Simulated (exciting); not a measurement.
**Cd: 7 runs along one coordinate**

System: Cd (1 atom in the cell).
Method: Kohn-Sham DFT of a periodic cell, PBEsol, all-electron LAPW+lo, shipped species files, no spin polarisation (exciting sodium).

The 7 runs differ only in the geometry, by an even scaling of the cell at fixed fractional positions. The structure derives from a Materials Project entry.

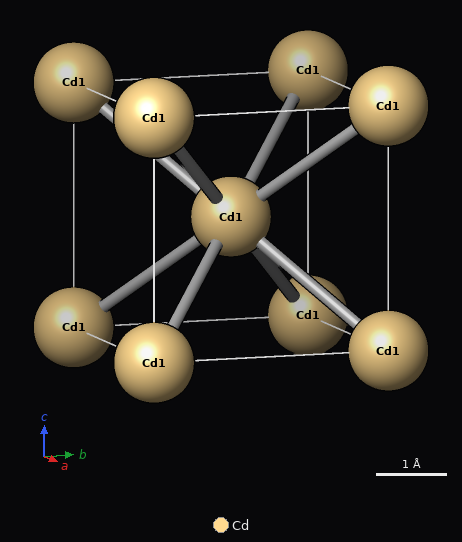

Figure 1. The structure of run 4 (ball-and-stick view of the cell 2 times as large as that of the calculation, set on its symmetry axes, seen slightly off an axis; atoms are numbered from 1 in the order of the input). An atom can appear more than once, as a periodic image.

**Input of run 4**
```
<input>
  <title>Cd</title>
  <structure speciespath="./" tshift="false">
    <crystal scale="1">
      <basevect>-3.371879898145 3.371879898145 3.371879898145</basevect>
      <basevect>3.371879898145 -3.371879898145 3.371879898145</basevect>
      <basevect>3.371879898145 3.371879898145 -3.371879898145</basevect>
    </crystal>
    <species speciesfile="Cd.xml" rmt="2.3">
      <atom coord="0.000000000000 0.000000000000 0.000000000000"/>
    </species>
  </structure>
  <groundstate do="fromscratch" ngridk="10 10 10" rgkmax="9" gmaxvr="14" lmaxapw="10" lmaxmat="10" lmaxvr="8" xctype="GGA_PBE_SOL" stype="Fermi Dirac" swidth="0.00183747" nempty="8" ValenceRelativity="iora*" epsengy="1e-05" epspot="1e-05" maxscl="60" tforce="true" outputlevel="normal"/>
  <properties>
    <chargedensityplot>
      <plot3d>
        <box grid="16 16 16">
          <origin coord="0 0 0"/>
          <point coord="1 0 0"/>
          <point coord="0 1 0"/>
          <point coord="0 0 1"/>
        </box>
      </plot3d>
    </chargedensityplot>
    <elfplot>
      <plot3d>
        <box grid="16 16 16">
          <origin coord="0 0 0"/>
          <point coord="1 0 0"/>
          <point coord="0 1 0"/>
          <point coord="0 0 1"/>
        </box>
      </plot3d>
    </elfplot>
    <exccplot>
      <plot3d>
        <box grid="16 16 16">
          <origin coord="0 0 0"/>
          <point coord="1 0 0"/>
          <point coord="0 1 0"/>
          <point coord="0 0 1"/>
        </box>
      </plot3d>
    </exccplot>
  </properties>
</input>
```

Command:
```bash
OMP_NUM_THREADS=1 exciting_smp
```

Lattice vectors (Å) and fractional positions of run 4:
```
  -1.784322    1.784322    1.784322
   1.784322   -1.784322    1.784322
   1.784322    1.784322   -1.784322
Cd  0.000000  0.000000  0.000000
```

Run 6 has the same physical settings and fractional positions; its lattice vectors (Å) are:
```
  -1.807803    1.807803    1.807803
   1.807803   -1.807803    1.807803
   1.807803    1.807803   -1.807803
```

**Results, with one run withheld**

```tsv
run	volume per atom (Å³)	free energy per atom, from the lowest run given (meV)
1	21.360	0.00
2	21.815	1.87
3	22.269	7.29
4	22.724	14.01
5	23.178	22.27
6	23.633	?
7	24.087	44.50
```

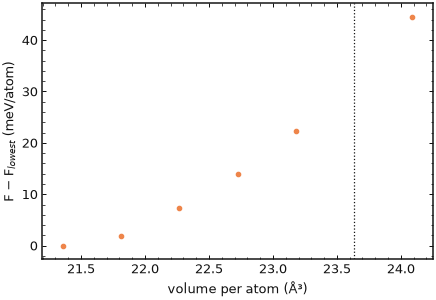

Figure 2. Free energy per atom of the runs given; the dotted line marks run 6.

What should run 6 give?

A cubic polynomial in V^(−2/3) (the Birch–Murnaghan form), fitted to the 6 runs given, misses them by at most 0.38 meV per atom. With x = V^(−2/3) − 0.12531 Å⁻², it reads F = 10.897 − 4186 x + 3.8128e+05 x² + 1.6564e+06 x³ (meV per atom). At run 6 it gives 32.79 meV per atom, and the run itself gives 32.77. The fit has no minimum inside this range.

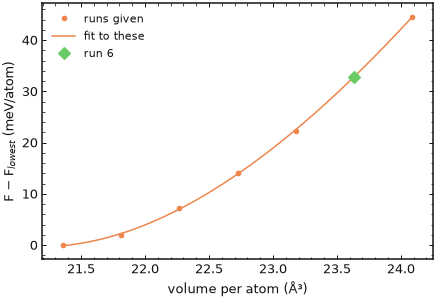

Figure 3. The fit and the withheld run.

**Some lines of the output (run 6)**
```
[...]
 DOS at Fermi energy (states/Ha/cell)       :        18.41868174
 Absolute change in total energy   (target) :  0.105245E-03  ( 0.100000E-04)
 Total energy                               :     -5593.43070914
 Fermi energy                               :         0.22873345
 DOS at Fermi energy (states/Ha/cell)       :        18.41866400
 Absolute change in total energy   (target) :  0.349842E-04  ( 0.100000E-04)
 Total energy                               :     -5593.43070994
 DOS at Fermi energy (states/Ha/cell)       :        18.41870342
 Absolute change in total energy   (target) :  0.795708E-06  ( 0.100000E-04)
 Total energy                               :     -5593.43070900
 DOS at Fermi energy (states/Ha/cell)       :        18.41866350
 Absolute change in total energy   (target) :  0.933342E-06  ( 0.100000E-04)
 Total energy                               :     -5593.43070964
 DOS at Fermi energy (states/Ha/cell)       :        18.41870481
```

Wall time of the runs: PBEsol equation of state (6 runs), 18 to 20 s each; PBEsol single point, 28 s. They ran on one thread of Arm Neoverse V2. The times give a sense of scale, and aren't a controlled comparison. The hosts were shared with other jobs.
